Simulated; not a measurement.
**What a change does: single-point calculation on Ta3Si**

System: Ta3Si (slab, 4 atoms in the cell).
Method of run 1: DFT, PBE, plane waves, PAW, PAW set soft_1, no spin polarisation.

The structure derives from an entry of the Crystallography Open Database. Text and figures count atoms from 1; the logs count them from 0 in places.

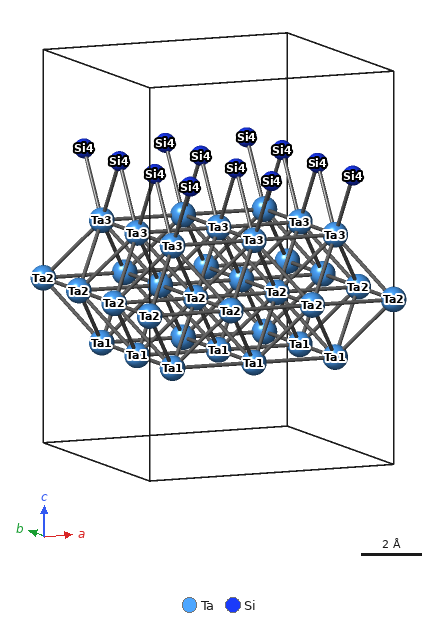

Fig. 1: The input geometry (ball-and-stick view of the 3 × 3 repeat of the cell, with the vacuum cut short, seen slightly off an axis; atoms are numbered from 1 in the order of the input). Near neighbours in the crystal (not all of them lie inside the picture): Ta has 8 Ta at 2.97 to 2.99 Å; Ta has 12 Ta at 2.97 to 2.99 Å; Ta has 2 Si at 2.68 Å and 8 Ta at 2.97 to 2.99 Å; Si has 2 Ta at 2.68 Å.

**Input file, run 1**
```yaml
crystal:
  lattice:
    - [2.9861803524, 0.0, 0.0]
    - [0.0, 2.9861803524, 0.0]
    - [0.0, 0.0, 19.6753827427]
  atoms:
    - { symbol: Ta, position: [0.5, 0.5, 0.20329973] }
    - { symbol: Ta, position: [0.0, 0.0, 0.3094166864] }
    - { symbol: Ta, position: [0.5, 0.5, 0.4155132761] }
    - { symbol: Si, position: [0.5, 1.0, 0.5288417996] }
basis:
  ecutwfc: 420
  xc_grid: 4
kpoints:
  mp_grid: { grid: [9, 9, 1] }
hamiltonian:
  xc: pbe
  pseudopotentials: { kind: paw, paw: { folder: soft_1 } }
scf:
  occupations: { method: gaussian, width: 0.1 }
output:
  forces: true
  eigenvalues: true
efield:
  axis: 3
  dipole_correction: true
  ramp_width: 0.04
```

Launched with:
```bash
dft run input.yaml --threads 1 --pin off --max-ram 3072MiB --backend cpu --events-out ev --progress --plain --runs-dir out
```

Hardware: 1 thread of Intel Xeon (Granite Rapids), 32 GiB of memory available, shared host.

**Output, shortened to warnings, some set-up lines, iterations and results (run 1)**
```
Basis set: ecut = 420 eV, 3317 PW (Γ), exchange–correlation on 80×80×540 points (64 copies of the dense FFT grid, shifted against one another)
Symmetry: 4 space group operations
k-points: 25 of 81
Initial density: superposition of atomic densities (neutral atoms: chi_scale 0, normalization atom)
[...]
SCF iter   1: F=—  HF=-30434.231421 eV  |F-HF|=—  |Δ(HF+E_count)|=         —  Δρ=3.93e-2  dr2=3.08e1  ethr=3.10e-3  p=-0.000 e·Å  D=-1.31e-6 V/Å  ΔV_dip=0.00 eV  …
SCF iter   2: F=—  HF=-30432.690355 eV  |F-HF|=—  |Δ(HF+E_count)|=    1.54e0  Δρ=2.32e-2  dr2=1.02e1  ethr=3.10e-3  p=-0.121 e·Å  D=-1.25e-1 V/Å  ΔV_dip=2.46 eV  …
SCF iter   3: F=—  HF=-30432.212029 eV  |F-HF|=—  |Δ(HF+E_count)|=   4.78e-1  Δρ=6.03e-3  dr2=2.18e-1  ethr=3.10e-3  p=-0.040 e·Å  D=-4.12e-2 V/Å  ΔV_dip=0.81 eV  …
SCF iter   4: F=—  HF=-30432.205139 eV  |F-HF|=—  |Δ(HF+E_count)|=   6.89e-3  Δρ=2.41e-3  dr2=3.01e-2  ethr=5.06e-4  p=-0.041 e·Å  D=-4.20e-2 V/Å  ΔV_dip=0.83 eV  …
SCF iter   5: F=—  HF=-30432.201344 eV  |F-HF|=—  |Δ(HF+E_count)|=   3.79e-3  Δρ=6.34e-4  dr2=3.09e-3  ethr=7.00e-5  p=-0.034 e·Å  D=-3.53e-2 V/Å  ΔV_dip=0.69 eV  …
SCF iter   6: F=—  HF=-30432.201369 eV  |F-HF|=—  |Δ(HF+E_count)|=   2.50e-5  Δρ=1.55e-4  dr2=7.76e-5  ethr=7.19e-6  p=-0.033 e·Å  D=-3.37e-2 V/Å  ΔV_dip=0.66 eV  …
SCF iter   7: F=—  HF=-30432.201385 eV  |F-HF|=—  |Δ(HF+E_count)|=   1.58e-5  Δρ=4.12e-5  dr2=3.52e-6  ethr=1.80e-7  p=-0.032 e·Å  D=-3.28e-2 V/Å  ΔV_dip=0.65 eV  …
SCF iter   8: F=—  HF=-30432.201387 eV  |F-HF|=—  |Δ(HF+E_count)|=   1.87e-6  Δρ=8.90e-6  dr2=5.52e-7  ethr=8.19e-9  p=-0.032 e·Å  D=-3.27e-2 V/Å  ΔV_dip=0.64 eV  …
SCF iter   9: F=-30432.201387 eV  HF=-30432.201387 eV  |F-HF|=5.64e-8  |Δ(HF+E_count)|=   1.46e-7  Δρ=3.01e-6  dr2=5.25e-8  ethr=2.33e-10  p=-0.032 e·Å  D=-3.26e-2 V/Å  …
SCF 1 converged in 9 iterations: F = -30432.201387 eV  dr2 = 5.25e-8
SCF converged after 9 iterations
Free energy (F): -30432.201387 eV
Harris-Foulkes:  -30432.201387 eV  (|F-HF|=5.64e-8)
Internal energy: -30432.183720 eV  (E = F + TS)
E sigma→0 (E₀):  -30432.192554 eV
Entropy (-TS):   -0.017667 eV (-4.417 meV/atom)
Fermi energy:    3.867401 eV
Dipole field:    D = -0.032831 V/Å  (p = -0.031833 e·Å, saw-weighted, corrected)
Work function:   Φ+ = 5.2529 eV   Φ− = 4.6069 eV
Levels:          The Fermi level and band energies are counted from a zero that moves with the ramp; work functions are not
--- Per-component energies (eV) ---
  E_band       = -908.723029
  E_kinetic    = 1207.328873
  E_local      = -26585.536755  (includes V_loc(G=0)·N_el)
  E_nonlocal   = -10.996267
  E_hartree    = 12765.311287
  E_xc         = -1013.604073
  E_vxc        = -739.738403  (∫ρ·V_xc dr)
  E_paw        = -25424.104122  (= ΣΔE_a)
  E_vpaw       = -309.394532  (= ΣTr[D̂ρ^β])
  E_aug_tail   = 0.000321  (compensation charges beyond the density's cutoff)
  E_efield     = 0.000523  (sawtooth field / dipole correction)
  E_vefield    = -1.005799  (∫n·V_field dr)
  E_ewald      = 8629.416493
  E_smearing   = -0.017667  (= −TS)
  E_closure    = -0.000000  (closes the sum)
  Σ components = -30432.201387   (vs F -30432.201387, Δ=0.00e0)
--- Forces (eV/Å), atoms counted from 1 ---
  atom   1  Ta     0.00000000     0.00000000     0.14464659
  atom   2  Ta     0.00000000     0.00000000    -0.70340746
  atom   3  Ta     0.00000000     0.00000000     0.54762196
  atom   4  Si     0.00000000     0.00000000     0.01121686
  max |Σ_I F_I| component: 7.79e-5 eV/Å
```

For run 2 the input was changed thus:
```diff
-    - { symbol: Si, position: [0.5, 1.0, 0.5288417996] }
+    - { symbol: Si, position: [0.8333333333, 0.8333333333, 0.5239030227] }
+  symmetry: { detect: false }
-  xc_grid: 4
```

Predict how the results change.

With the same functional and potentials, run 2 lies 53.1 meV per atom lower (other lines of the input change too). The largest force goes from 0.703 to 1.030 eV/Å. The SCF takes 10 iterations against 9. The irreducible k-points go from 25 to 41.

**Output, shortened to warnings, some set-up lines, iterations and results (run 2)**
```
Basis set: ecut = 420 eV, 3317 PW (Γ), exchange–correlation on 40×40×270 points (8 copies of the dense FFT grid, shifted against one another)
Symmetry: 1 space group operations
k-points: 41 of 81 (time reversal used)
Initial density: superposition of atomic densities (neutral atoms: chi_scale 0, normalization atom)
[...]
SCF iter   1: F=—  HF=-30434.422503 eV  |F-HF|=—  |Δ(HF+E_count)|=         —  Δρ=3.96e-2  dr2=3.12e1  ethr=3.10e-3  p=-0.000 e·Å  D=-1.14e-6 V/Å  ΔV_dip=0.00 eV  …
SCF iter   2: F=—  HF=-30432.781080 eV  |F-HF|=—  |Δ(HF+E_count)|=    1.64e0  Δρ=2.16e-2  dr2=5.73e0  ethr=3.10e-3  p=-0.142 e·Å  D=-1.46e-1 V/Å  ΔV_dip=2.88 eV  …
SCF iter   3: F=—  HF=-30432.428828 eV  |F-HF|=—  |Δ(HF+E_count)|=   3.52e-1  Δρ=6.03e-3  dr2=1.32e-1  ethr=3.10e-3  p=-0.047 e·Å  D=-4.81e-2 V/Å  ΔV_dip=0.95 eV  …
SCF iter   4: F=—  HF=-30432.414352 eV  |F-HF|=—  |Δ(HF+E_count)|=   1.45e-2  Δρ=2.46e-3  dr2=3.36e-2  ethr=3.08e-4  p=-0.048 e·Å  D=-4.97e-2 V/Å  ΔV_dip=0.98 eV  …
SCF iter   5: F=—  HF=-30432.413462 eV  |F-HF|=—  |Δ(HF+E_count)|=   8.90e-4  Δρ=9.16e-4  dr2=2.23e-3  ethr=7.81e-5  p=-0.043 e·Å  D=-4.43e-2 V/Å  ΔV_dip=0.87 eV  …
SCF iter   6: F=—  HF=-30432.413575 eV  |F-HF|=—  |Δ(HF+E_count)|=   1.13e-4  Δρ=2.25e-4  dr2=6.95e-5  ethr=5.19e-6  p=-0.040 e·Å  D=-4.14e-2 V/Å  ΔV_dip=0.81 eV  …
SCF iter   7: F=—  HF=-30432.413676 eV  |F-HF|=—  |Δ(HF+E_count)|=   1.01e-4  Δρ=7.52e-5  dr2=1.46e-5  ethr=1.62e-7  p=-0.039 e·Å  D=-4.03e-2 V/Å  ΔV_dip=0.79 eV  …
SCF iter   8: F=—  HF=-30432.413679 eV  |F-HF|=—  |Δ(HF+E_count)|=   3.68e-6  Δρ=2.26e-5  dr2=1.16e-6  ethr=3.39e-8  p=-0.039 e·Å  D=-3.98e-2 V/Å  ΔV_dip=0.78 eV  …
SCF iter   9: F=—  HF=-30432.413680 eV  |F-HF|=—  |Δ(HF+E_count)|=   5.22e-7  Δρ=5.24e-6  dr2=2.29e-7  ethr=2.71e-9  p=-0.039 e·Å  D=-3.97e-2 V/Å  ΔV_dip=0.78 eV  …
SCF iter  10: F=-30432.413680 eV  HF=-30432.413680 eV  |F-HF|=1.65e-9  |Δ(HF+E_count)|=   6.49e-9  Δρ=1.55e-6  dr2=5.35e-9  ethr=2.33e-10  p=-0.039 e·Å  D=-3.97e-2 V/Å  …
SCF 1 converged in 10 iterations: F = -30432.413680 eV  dr2 = 5.35e-9
SCF converged after 10 iterations
Free energy (F): -30432.413680 eV
Harris-Foulkes:  -30432.413680 eV  (|F-HF|=1.65e-9)
Internal energy: -30432.391138 eV  (E = F + TS)
E sigma→0 (E₀):  -30432.402409 eV
Entropy (-TS):   -0.022542 eV (-5.635 meV/atom)
Fermi energy:    3.806113 eV
Dipole field:    D = -0.039719 V/Å  (p = -0.038512 e·Å, saw-weighted, corrected)
Work function:   Φ+ = 5.4146 eV   Φ− = 4.6330 eV
Levels:          The Fermi level and band energies are counted from a zero that moves with the ramp; work functions are not
--- Per-component energies (eV) ---
  E_band       = -911.056057
  E_kinetic    = 1207.524593
  E_local      = -26749.085161  (includes V_loc(G=0)·N_el)
  E_nonlocal   = -11.025620
  E_hartree    = 12846.083736
  E_xc         = -1013.831833
  E_vxc        = -740.042502  (∫ρ·V_xc dr)
  E_paw        = -25424.146024  (= ΣΔE_a)
  E_vpaw       = -309.444231  (= ΣTr[D̂ρ^β])
  E_aug_tail   = 0.000315  (compensation charges beyond the density's cutoff)
  E_efield     = 0.000765  (sawtooth field / dipole correction)
  E_vefield    = -1.149022  (∫n·V_field dr)
  E_ewald      = 8712.088091
  E_smearing   = -0.022542  (= −TS)
  E_closure    = 0.000000  (closes the sum)
  Σ components = -30432.413680   (vs F -30432.413680, Δ=0.00e0)
--- Forces (eV/Å), atoms counted from 1 ---
  atom   1  Ta     0.01778090     0.01778096     0.18534717
  atom   2  Ta    -0.03626754    -0.03626751    -0.83377055
  atom   3  Ta    -0.56651154    -0.56651150     0.64809282
  atom   4  Si     0.58500403     0.58500397     0.00033003
  max |Σ_I F_I| component: 5.92e-6 eV/Å
```

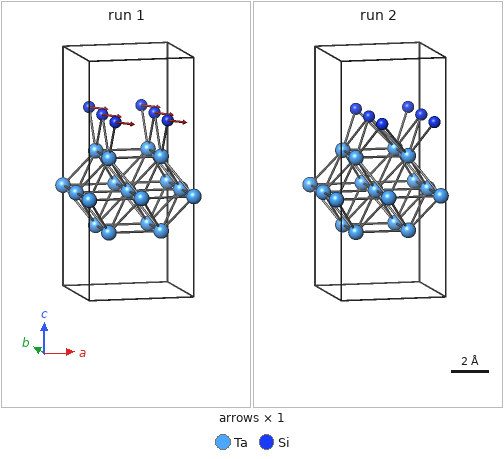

Fig. 2: The two input geometries at one scale (ball-and-stick view of the 2 × 2 repeat of the cell, with the vacuum cut short, seen slightly off an axis). The red arrows on the first give the shifts of the atoms relative to the cell, at true length. The atom that moves furthest is the Si atom (1.12 Å). Ta stays in place. The cell stays as it was. Among the contacts that change: Si–Ta 4.015 → 3.083 Å, Si–Ta 4.015 → 3.532 Å, Si–Ta 2.684 → 3.083 Å, Si–Ta 2.684 → 2.555 Å.

**The two runs side by side**

| quantity | run 1 | run 2 |
| --- | --- | --- |
| outcome | converged | converged |
| free energy per atom (eV) | −7608.0503 | −7608.1034 |
| energy per atom, smearing taken to zero (eV) | −7608.0481 | −7608.1006 |
| gap on the mesh (eV) | 0.00 | 0.00 |
| largest force (eV/Å) | 0.703 | 1.030 |
| SCF iterations | 9 | 10 |
| irreducible k-points | 25 | 41 |
| plane waves at Γ | 3317 | 3317 |
| wall time (shared host) | 7.1 s | 9.4 s |

For both runs: Spin–orbit coupling is left out, which matters for Ta.
